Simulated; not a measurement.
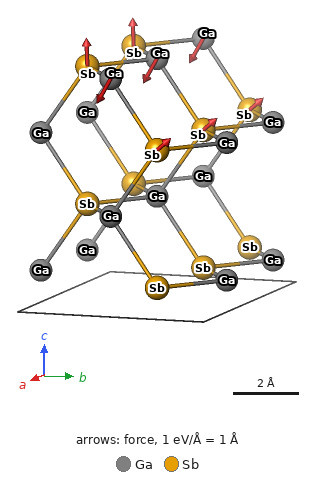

Starting geometry of a slab of composition GaSb (cut from the F-43m phase) with the computed forces as red arrows. Style: ball-and-stick. Shown: the cell of the calculation, outlined in the plane, without the vacuum (origin shifted), slightly off an axis.

Case: clean slab, lower planes held. The slab is the (1 1 0) face of GaSb. 8 atoms are held fixed.

These are results of DFT PBE+D3(BJ), scalar-relativistic, plane waves, PAW, not measurements. (plane-wave cutoff 420 eV; k-point mesh 2 × 3 × 1; occupations gaussian; smearing width 0.1 eV; no spin polarisation; dipole correction; atoms relaxed in a fixed cell; force threshold 0.03 eV/Å; at most 70 steps)

> What follows when this structure is relaxed?

It isn't relaxed: the largest force vector, on Ga atoms, is 0.94 eV/Å. The final displacements follow the starting forces only in part (cosine between the two patterns 0.83). The largest moves, 0.54 Å, are those of Ga atoms. Largest moves by element: Ga 0.54 Å, Sb 0.35 Å. The lattice vectors keep their values. Some distances before and after: Ga–Sb 2.654 → 2.743 Å, Ga–Sb 2.654 → 2.628 Å, Ga–Sb 2.654 → 2.677 Å. Bond angles that change, for instance: Ga–Sb–Ga 109.5° → 90.7°, Sb–Ga–Sb 109.5° → 123.8°, Ga–Sb–Ga 109.5° → 96.2°. The energy falls by 0.906 eV per cell of the calculation in 4 geometry steps. The largest force component left free by the constraints goes from 0.91 to 0.0069 eV/Å. Cost: 51 s on 4 threads of Intel(R) Xeon(R) 6975P-C (Granite Rapids) (shared host), peak memory 2.6 GiB.
